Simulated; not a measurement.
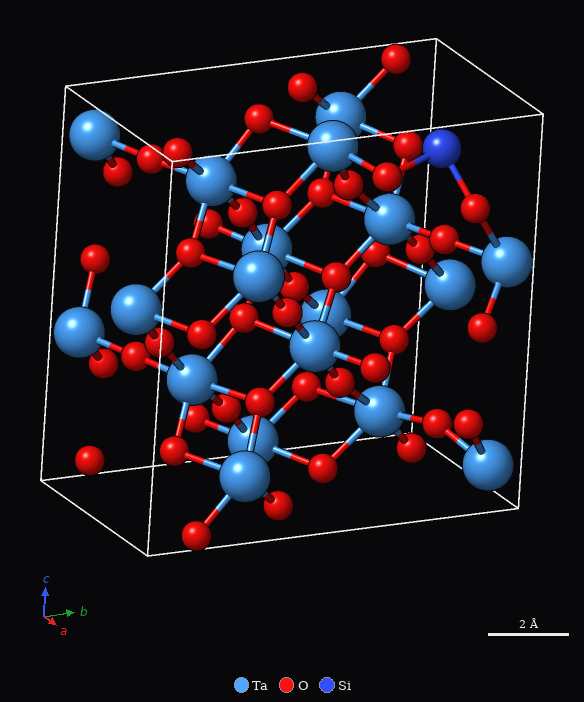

Fig. 1: The input geometry (ball-and-stick view of the cell of the calculation, seen slightly off an axis). An atom can appear more than once, as a periodic image.

# Single-point calculation of Ta₁₆SiO₄₀ (part 1 of 3)

System: Ta₁₆SiO₄₀ (defect cell, 57 atoms in the cell).
Method: DFT PBE, scalar-relativistic, plane waves, PAW, spin-polarised.

The structure derives from a Materials Project entry.

Output:
```
Engine: dft, aarch64-unknown-linux-gnu
Pseudopotentials: kind: paw
Pseudopotential: Ta, paw, valence charge 13, recommended cutoff 420 eV (normal), Ta.paw
Pseudopotential: O, paw, valence charge 6, recommended cutoff 420 eV (normal), O.paw
Pseudopotential: Si, paw, valence charge 4, recommended cutoff 420 eV (normal), Si.paw
Functional definition: PBE
  parameter kappa = 0.804
  parameter beta = 0.06672455060314922
  exchange = pbe_x(kappa = kappa, mu = beta*pi^2/3)
  correlation = pbe_c(beta = beta)
Crystal: 57 atoms, lattice volume = 775.028 Å³
Basis set: ecut = 420 eV, 15167 PW (Γ), exchange–correlation on 108×128×150 points (8 copies of the dense FFT grid, shifted against one another)
Bands: 284, of which v1, the nominal top of the filled ones, is band 226 counted from 1 (225 counted from 0)
Symmetry: 1 space group operations
Space group: P1 (ITA 1), of the structure as read, at distance tolerance 9.2e-5 Å
Magnetic group: BNS 1.1 (UNI 1), of the structure as read, at distance tolerance 9.2e-5 Å
k-points: 2
Non-local potential: Ta, projectors of the file, l = 0: 3, l = 1: 2, l = 2: 2, l = 3: 1
Non-local potential: O, projectors of the file, l = 0: 2, l = 1: 2, l = 2: 1
Non-local potential: Si, projectors of the file, l = 0: 2, l = 1: 2, l = 2: 2
PAW form: soft (Blöchl's): semilocal exchange-correlation on the pseudo side does not see the compensation charge
PAW one-centre angular grid: Ta, 590 points (default); XC on 64 Gauss nodes
PAW one-centre angular grid: O, 110 points (default); XC on 64 Gauss nodes
PAW one-centre angular grid: Si, 110 points (default); XC on 64 Gauss nodes
Initial density: superposition of atomic densities (chi_scale 0.1, normalization cell, long waves kept (reshape's long-wave potential 0.25 eV rms))
Starting moments: Σ|m| = 1 μB on 5 of 57 sites
Initial wavefunctions: pseudopotential atomic-orbital guess
Functional: x = pbe(κ = 0.804, μ = 0.2195149727645171), c = pbe(β = 0.06672455060314922)
SCF iter   1: F=—  HF=-182303.339102 eV  |F-HF|=—  |Δ(HF+E_count)|=         —  Δρ=3.61e-2 (↑3.61e-2 ↓3.57e-2)  dr2=3.83e1  dr2_m=1.17e-1  M=0.000 μB ∫|m|=0.133 μB  β_m=0.30  ethr=3.10e-3  ⟨swp⟩=6.0  Hψ=4185  notcnv=0  defer=92
Mixer restart at iter 1: flushing history
preconditioner: auto → Resta (q_TF=auto, 2.494 Å⁻¹)  ε∞=5.2  [insulator: Δε(μ)=0.908 eV  Ē_g=11.781 eV  σ=0.050 eV  W_gap=1.00  n_scr=206 (ndim 8)  ℏωp=24.0 eV  f_vac=0.070  D(μ)=0.00/eV (n_scr^D=0)  ε∞_Penn≈5.2]
spin=Collinear: Resta preconditioning applied to the charge; magnetization (m = ρ↑ − ρ↓) channel mixes plain (no charge-response kernel on spin).
SCF iter   2: F=—  HF=-182300.228901 eV  |F-HF|=—  |Δ(HF+E_count)|=    3.11e0  Δρ=2.19e-2 (↑2.13e-2 ↓2.19e-2)  dr2=1.30e1  dr2_m=6.17e-2  M=0.000 μB ∫|m|=0.108 μB  β_m=0.45  ethr=3.10e-3  ⟨swp⟩=2.0  Hψ=1790  notcnv=0  defer=206
SCF iter   3: F=—  HF=-182304.594775 eV  |F-HF|=—  |Δ(HF+E_count)|=    4.37e0  Δρ=1.04e-2 (↑9.79e-3 ↓1.04e-2)  dr2=3.15e0  dr2_m=1.07e-2  M=0.000 μB ∫|m|=0.053 μB  β_m=0.63  ethr=2.87e-3  ⟨swp⟩=3.0  Hψ=1810  notcnv=0  defer=206
SCF iter   4: F=—  HF=-182305.837830 eV  |F-HF|=—  |Δ(HF+E_count)|=    1.24e0  Δρ=3.28e-3 (↑3.28e-3 ↓3.24e-3)  dr2=2.91e-1  dr2_m=4.13e-5  M=0.000 μB ∫|m|=0.008 μB  β_m=0.70  ethr=6.96e-4  ⟨swp⟩=2.0  Hψ=1980  notcnv=0  defer=208
SCF iter   5: F=—  HF=-182305.943443 eV  |F-HF|=—  |Δ(HF+E_count)|=   1.06e-1  Δρ=1.47e-3 (↑1.47e-3 ↓1.46e-3)  dr2=8.88e-2  dr2_m=9.05e-6  M=0.000 μB ∫|m|=0.003 μB  β_m=0.74  ethr=6.44e-5  ⟨swp⟩=2.0  Hψ=1800  notcnv=0  defer=208
SCF iter   6: F=—  HF=-182305.980072 eV  |F-HF|=—  |Δ(HF+E_count)|=   3.66e-2  Δρ=7.65e-4 (↑7.65e-4 ↓7.65e-4)  dr2=2.19e-2  dr2_m=1.46e-6  M=0.000 μB ∫|m|=0.001 μB  β_m=0.75  ethr=1.96e-5  ⟨swp⟩=2.0  Hψ=1666  notcnv=0  defer=208
SCF iter   7: F=—  HF=-182305.990207 eV  |F-HF|=—  |Δ(HF+E_count)|=   1.01e-2  Δρ=3.41e-4 (↑3.34e-4 ↓3.41e-4)  dr2=5.05e-3  dr2_m=7.50e-7  M=0.000 μB ∫|m|=0.001 μB  β_m=0.82  ethr=4.84e-6  ⟨swp⟩=2.0  Hψ=1624  notcnv=0  defer=208
SCF iter   8: F=—  HF=-182305.995896 eV  |F-HF|=—  |Δ(HF+E_count)|=   5.69e-3  Δρ=1.71e-4 (↑1.71e-4 ↓1.70e-4)  dr2=8.90e-4  dr2_m=1.75e-8  M=0.000 μB ∫|m|=0.000 μB  β_m=0.78  ethr=1.12e-6  ⟨swp⟩=2.0  Hψ=1784  notcnv=0  defer=208
SCF iter   9: F=—  HF=-182305.996558 eV  |F-HF|=—  |Δ(HF+E_count)|=   6.62e-4  Δρ=9.47e-5 (↑9.47e-5 ↓9.44e-5)  dr2=2.61e-4  dr2_m=4.51e-9  M=0.000 μB ∫|m|=0.000 μB  β_m=0.74  ethr=1.97e-7  ⟨swp⟩=2.0  Hψ=1704  notcnv=0  defer=208
SCF iter  10: F=—  HF=-182305.996697 eV  |F-HF|=—  |Δ(HF+E_count)|=   1.39e-4  Δρ=3.23e-5 (↑3.23e-5 ↓3.20e-5)  dr2=3.36e-5  dr2_m=3.24e-9  M=0.000 μB ∫|m|=0.000 μB  β_m=0.83  ethr=5.78e-8  ⟨swp⟩=2.0  Hψ=1680  notcnv=0  defer=208
SCF iter  11: F=—  HF=-182305.996740 eV  |F-HF|=—  |Δ(HF+E_count)|=   4.24e-5  Δρ=1.94e-5 (↑1.93e-5 ↓1.94e-5)  dr2=1.06e-5  dr2_m=1.78e-10  M=0.000 μB ∫|m|=0.000 μB  β_m=0.72  ethr=7.43e-9  ⟨swp⟩=2.0  Hψ=1784  notcnv=0  defer=208
SCF iter  12: F=—  HF=-182305.996743 eV  |F-HF|=—  |Δ(HF+E_count)|=   2.87e-6  Δρ=6.16e-6 (↑6.10e-6 ↓6.16e-6)  dr2=1.45e-6  dr2_m=1.24e-10  M=0.000 μB ∫|m|=0.000 μB  β_m=0.76  ethr=2.34e-9  ⟨swp⟩=2.0  Hψ=1726  notcnv=0  defer=208
SCF iter  13: F=—  HF=-182305.996744 eV  |F-HF|=—  |Δ(HF+E_count)|=   1.39e-6  Δρ=3.26e-6 (↑3.26e-6 ↓3.26e-6)  dr2=3.54e-7  dr2_m=3.78e-12  M=0.000 μB ∫|m|=0.000 μB  β_m=0.75  ethr=3.22e-10  ⟨swp⟩=2.0  Hψ=1690  notcnv=0  defer=208
SCF iter  14: F=-182305.996744 eV  HF=-182305.996744 eV  |F-HF|=2.83e-8  |Δ(HF+E_count)|=   2.47e-7  Δρ=1.62e-6 (↑1.62e-6 ↓1.61e-6)  dr2=9.00e-8  dr2_m=1.45e-12  M=0.000 μB ∫|m|=0.000 μB  ethr=2.21e-11  ⟨swp⟩=11.0  Hψ=5800  notcnv=0
SCF 1 converged in 14 iterations: F = -182305.996744 eV  dr2 = 9.00e-8
  greatest PAW one-centre occupation: 0.999 electrons in one spin orbital (limit 2), on the Ta atom at site 14 (counted from 0), in its partial waves of l = 0
```

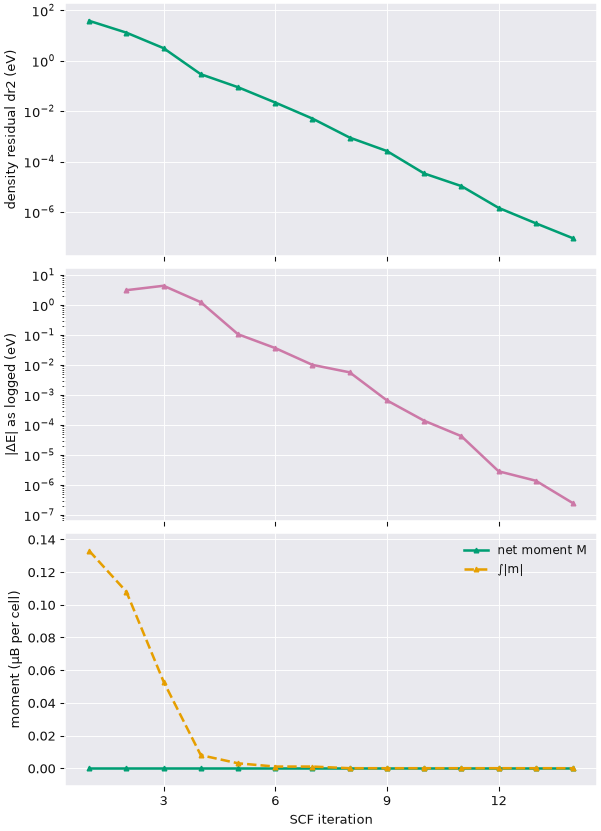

Fig. 2: Convergence of the self-consistent field: density residual dr2, size of the energy change and magnetic moment against the SCF iteration. The residual falls at every step. The net moment stays at 0.0 μB per cell, and ∫|m| falls to zero.

```
WARN: the starting moments were not kept: the SCF closed with an absolute magnetisation of 2.2e-6 μB, where they sum to 1 μB in size (5 sites). That is at most 0.1 of that sum. Measured as dr2_m measures the in/out step, that magnetisation stands 2.4e-13 eV from none, at or under the dr2_threshold of 1.0e-7 eV: it is no larger than a step whose dr2_m would equal this threshold. The system may hold no moment; this SCF shows only that its start led to no more than that. To try another start: raise the starting moments (crystal.atoms[].spin, magnetization.per_species, magnetization.initial_magnetization, or on a non-collinear deck that types none of these the spinor_matrix: blocks that start its atoms; where the total moment is fixed, keep their sum and leave initial_magnetization as it is; typed ones take the place of any that the run laid by itself, positive ones on a crystal's lanthanoids without a Hubbard term where scf.initial_density.shell_occupations: [] is typed) or, if the notice of its spin-set hold's release reads "site moments contracting" or "site moments show no strong build", lengthen the hold (scf.mixing.spin_hold: { on: { confirm: 4 } }). Each may lead to a state that holds a moment. A second SCF, from the converged charge density, with the starting moments and any scf.initial_density.shell_occupations laid on it anew, would have followed, and was not run: the deck does not ask for one (magnetization.retry_lost_moments is false, the default). To let it run, set magnetization.retry_lost_moments: true and run the deck again, where that key's refused combinations let it; where memory then withholds it, that run's warning says so.
SCF converged after 14 iterations
Magnetization: 0.0000 μB (226.0000 up, 226.0000 down)
Absolute magnetization: 0.0000 μB (∫|ρ↑−ρ↓|, with the PAW one-centre terms)
Spin contamination: 0.0000 ħ² per cell (⟨S²⟩ above its minimum at these occupations)
Per-site moments (μB) at R_I (Å): [(7.806620246287708e-9, 0.7771809385105537), (1.6656221699255508e-8, 0.7472145445297121), (5.998332498166977e-9, 0.7776482378106231), (-2.474173055980416e-10, 0.7735327927349294), (2.9284888734079273e-9, 0.7776694546021046), (2.4017246666302227e-9, 0.7895181730970945), (-3.301320902949298e-8, 0.7881044314033047), (6.942993753978709e-10, 0.7694569801255978), (-2.1643072885195515e-9, 0.7730584258243655), (6.143698417742504e-8, 0.7681092912590001), (5.9581686769548676e-9, 0.7744375036667515), (6.427880140966813e-9, 0.7659303033948711), (2.510490979951497e-9, 0.7722658600358889), (2.3015391103710383e-9, 0.7649866521398923), (-2.0286335828930025e-8, 0.7685844846541383), (4.858176870993263e-9, 0.7701377948785185), (-1.5572404119121544e-8, 0.7905978322731726), (-2.793928645429884e-8, 0.7246045489253676), (-1.0018599059865435e-8, 0.7944682010949637), (-1.4475516189513007e-8, 0.7735327927349294), (-2.0691693902342408e-8, 0.7906251028486241), (-1.1161087805847311e-8, 0.7694569801255978), (-2.7480335708222597e-8, 0.7881044314033047), (-3.7033119316226516e-8, 0.7472145445297121), (-1.1800084239987023e-8, 0.7730584258243655), (-7.9848249697465e-8, 0.7681092912590001), (-1.715820762141602e-8, 0.7744375036667515), (-1.151641865021256e-8, 0.7659303033948711), (-1.3515794959359954e-8, 0.7722658600358889), (-1.1701034225030347e-8, 0.7649866521398923), (-2.8663848306027917e-8, 0.7685844846541383), (-2.454297708493382e-8, 0.7701377948785185), (-1.2995259929111836e-8, 0.8146274548722902), (1.0858891710926966e-7, 0.825278858790412), (-5.602224372591789e-9, 0.8253750061639913), (3.890055743371499e-9, 0.8231663819924963), (1.5924092850159626e-9, 0.8047917335576475), (-8.501991484600783e-11, 0.8265796377347129), (-4.575494928063155e-9, 0.8043859480764668), (-4.172111873033686e-9, 0.8048725385703555), (-1.1541871048999445e-8, 0.8220331644206162), (-1.3529871761625966e-9, 0.8027840931171786), (1.2829569087590452e-9, 0.8254931698496567), (1.277819360650272e-9, 0.8110673374559946), (3.988513316728257e-9, 0.8218815609459497), (-1.633838266415729e-9, 0.811566148659116), (1.269954499378259e-7, 0.8190810278447673), (-6.75755645415192e-9, 0.804848492927001), (-1.2447843830202205e-8, 0.7771809385105537), (5.406396644740046e-8, 0.7753373811202077), (-8.841010969974983e-9, 0.7776482378106231), (-4.5944297964824006e-9, 0.7774858826348038), (-4.674821468186866e-9, 0.7776694546021046), (-3.1719814775790343e-9, 0.780343471614418), (1.5498647697030238e-7, 0.7755195296413148), (-1.3440369714944285e-8, 0.7878286267881195), (-2.6430176450601688e-8, 0.7246045489253676)]
Free energy (F): -182305.996744 eV
Harris-Foulkes:  -182305.996744 eV  (|F-HF|=2.83e-8)
Internal energy: -182305.996744 eV  (E = F + TS)
E sigma→0 (E₀):  -182305.996744 eV
Fermi energy:    9.496452 eV
--- Per-component energies (eV) ---
  E_band       = -4224.437403
  E_kinetic    = 12866.228029
  E_local      = -34712.386511  (includes V_loc(G=0)·N_el)
  E_nonlocal   = 2179.003553
  E_hartree    = 12871.039933
  E_xc         = -6481.763371
  E_vxc        = -7048.705019  (∫ρ·V_xc dr)
  E_paw        = -141192.706075  (= ΣΔE_a)
  E_vpaw       = -3250.763002  (= ΣTr[D̂ρ^β])
  E_aug_tail   = 0.100805  (compensation charges beyond the density's cutoff)
  E_ewald      = -27835.513106
  E_smearing   = -0.000000  (= −TS)
  E_closure    = 0.000000  (closes the sum)
  Σ components = -182305.996744   (vs F -182305.996744, Δ=0.00e0)
--- Forces (eV/Å), atoms counted from 1 ---
  atom   1  Ta     0.00690150     0.01135801     0.01014389
  atom   2  Ta     0.01424122    -0.02020314     0.03037574
  atom   3  Ta     0.04798452     0.03714927    -0.00806680
  atom   4  Ta     0.00397987    -0.00936276     0.00075111
  atom   5  Ta     0.00558725     0.01843330     0.01685068
  atom   6  Ta     0.00352595     0.01071313    -0.03502472
  atom   7  Ta    -0.02809621     0.03387934    -0.00449911
  atom   8  Ta     0.02442043    -0.02032229     0.00674874
  atom   9  Ta     0.03062665    -0.01765147    -0.01650118
  atom  10  Ta     0.02687500    -0.03425734    -0.02685353
  atom  11  Ta     0.02209631     0.00244238    -0.01060500
  atom  12  Ta     0.00190668     0.01351635    -0.01304306
  atom  13  Ta     0.03001229    -0.01778074     0.01089165
  atom  14  Ta    -0.00023153     0.00170056     0.00089101
  atom  15  Ta     0.00004570     0.00447820     0.01645263
  atom  16  Ta     0.01024434    -0.00223034     0.00460214
  atom  17  O     -0.01467436    -0.01825859     0.00179809
  atom  18  O      0.01631786    -0.00179149     0.01295901
  atom  19  O     -0.00873965    -0.01427113     0.00016450
  atom  20  O      0.00035808     0.01952802     0.01150529
  atom  21  O     -0.00771612    -0.03166393     0.00032897
  atom  22  O     -0.01234763     0.02364049     0.00512900
  atom  23  O      0.00497560    -0.02006079    -0.00864792
  atom  24  O     -0.01464416    -0.00524763     0.00191686
  atom  25  O     -0.00628078     0.00184953     0.00118607
  atom  26  O     -0.01051723     0.00615932     0.00854504
  atom  27  O     -0.01781154     0.01087925     0.00333372
  atom  28  O     -0.00571542    -0.00341043     0.00484211
  atom  29  O     -0.01361078     0.00982181    -0.00642636
  atom  30  O     -0.00125904    -0.00214583     0.00402413
  atom  31  O     -0.01196233     0.00725496     0.00921954
  atom  32  O     -0.00464064    -0.00199122     0.00122783
  atom  33  O     -0.01141952     0.00067458    -0.00234166
  atom  34  O      0.02454119    -0.00644858    -0.01952412
  atom  35  O     -0.01966667     0.00160368     0.00289479
  atom  36  O     -0.00497696     0.00737826     0.00204829
  atom  37  O     -0.00009090     0.00552408     0.00896464
  atom  38  O     -0.03693102    -0.00380186    -0.00488600
  atom  39  O      0.01011519     0.00607581     0.00531128
  atom  40  O      0.00476999    -0.00600165     0.00422879
  atom  41  O     -0.01650819     0.00068540    -0.00106249
  atom  42  O     -0.01618316    -0.00094378     0.00173496
  atom  43  O      0.01092972    -0.00346010    -0.00484379
  atom  44  O     -0.02164919     0.00063132    -0.00578449
  atom  45  O     -0.00586656    -0.00127979     0.00922252
  atom  46  O     -0.00465097    -0.00055562     0.00972083
  atom  47  O     -0.01395730     0.00510851    -0.00018922
  atom  48  O     -0.00911841     0.00138325    -0.01533471
  atom  49  O      0.00825282     0.00076113    -0.00308731
  atom  50  O     -0.00298279     0.01250030     0.00538274
  atom  51  O      0.00186505    -0.00581015     0.00503008
  atom  52  O      0.00557771    -0.00484261     0.00211465
  atom  53  O      0.00522647     0.00961673     0.00003772
  atom  54  O      0.01613775    -0.00631926    -0.02205562
  atom  55  O      0.01553776    -0.01073181    -0.02138902
  atom  56  O      0.00434149    -0.00592488     0.01141409
  atom  57  Si    -0.03514500     0.01209138    -0.00183128
  max |Σ_I F_I| component: 6.91e-5 eV/Å
--- Band table (eV) ---
  k-point 0 ↑: bands = ["-60.6433", "-60.4992", "-60.4199", "-60.3293", "-60.3217", "-60.3193", "-60.3055", "-60.3049", "-60.3016", "-60.2817", ... 74 levels left out ..., "-9.5811", "-9.5678", "-9.5357", "-9.5212", "-9.5011", "-9.4483", "-9.4239", "-9.3941", "-9.3179", "-9.2599", "-8.9978", "-8.9649", "-8.9551", "-8.9066", "-8.8928", "-8.8604", "-8.8200", "-8.2298", "-8.1339", "-8.1176", "0.3873", "1.2552", "1.3811", "1.3937", "1.4401", "1.4833", "1.5641", "1.6210", "1.6734",
      "1.6899", "1.7861", "1.8067", "1.8581", "1.8769", "1.8804", "1.9542", "2.2216", "2.2262", "2.2707", "2.2868", "2.3382", "2.3713", "2.3911", "2.4258", "2.5178", "2.6588", "2.6892", "2.7733", "2.9285", "2.9697", "3.0482", "3.0748", "3.1222", "3.1909", "3.2240", "3.2512", "3.3050", "3.4093", "3.4476", "3.5305", "3.5653", "3.5746", "3.6230", "3.6787", "3.7422", "3.7654", "3.7769", "3.8112", "3.8740",
      "3.8922", "3.9417", "3.9804", "3.9950", "4.0419", "4.0523", "4.0871", "4.1092", "4.1621", "4.1953", "4.2198", "4.2412", "4.2995", "4.3564", "4.3823", "4.4581", "4.4754", "4.5127", "4.5931", "4.5956", "4.6824", "4.6954", "4.7638", "4.8273", "4.8330", "4.9263", "4.9724", "5.0201", "5.1021", "5.1909", "5.2285", "5.2551", "5.3055", "5.3370", "5.3489", "5.4124", "5.4354", "5.4678", "5.5386", "5.5779",
      "5.5931", "5.6291", "5.7120", "5.7743", "5.8173", "5.8404", "5.9761", "6.1196", "6.1772", "6.1927", "6.2281", "6.3115", "6.3871", "6.3970", "6.4332", "6.4903", "6.5186", "6.5599", "6.5873", "6.6091", "6.6235", "6.6477", "6.6770", "6.7075", "6.7339", "6.7701", "6.8786", "6.8969", "7.0211", "7.0723", "7.2739", "7.4319", "9.1445", "9.8484", "10.2067", "10.2517", "10.3892", "10.5802", "10.6038", "10.6949",
      "10.7834", "10.9050", "11.0141", "11.1884", "11.3042", "11.4422", "11.4766", "11.5693", "11.5864", "11.6993", "11.7736", "11.8324", "11.9023", "11.9177", "11.9679", "12.0006", "12.0529", "12.0966", "12.1476", "12.1901", "12.2194", "12.2685", "12.3207", "12.3560", "12.4125", "12.4862", "12.5363", "12.5880", "12.7055", "12.7536", "12.8410", "12.8969", "12.9492", "12.9834", "13.0266", "13.0956", "13.1889", "13.3079", "13.4606", "13.5802",
      "13.7042", "13.7872", "13.8641", "13.9448", "13.9912", "14.1570", "14.3021", "14.3959", "14.5744", "14.7196", "14.7620"]
```

Timing: the run behind this (57 atoms in its input) needed 98 s of wall time on 8 threads of Arm Neoverse V2, with a peak memory of 3.5 GiB. Launch command: `dft run input.yaml --threads 8 --pin off --max-ram 16384MiB --backend cpu --events-out ev --progress --plain --runs-dir out`. The host was shared, and the program was a development build.
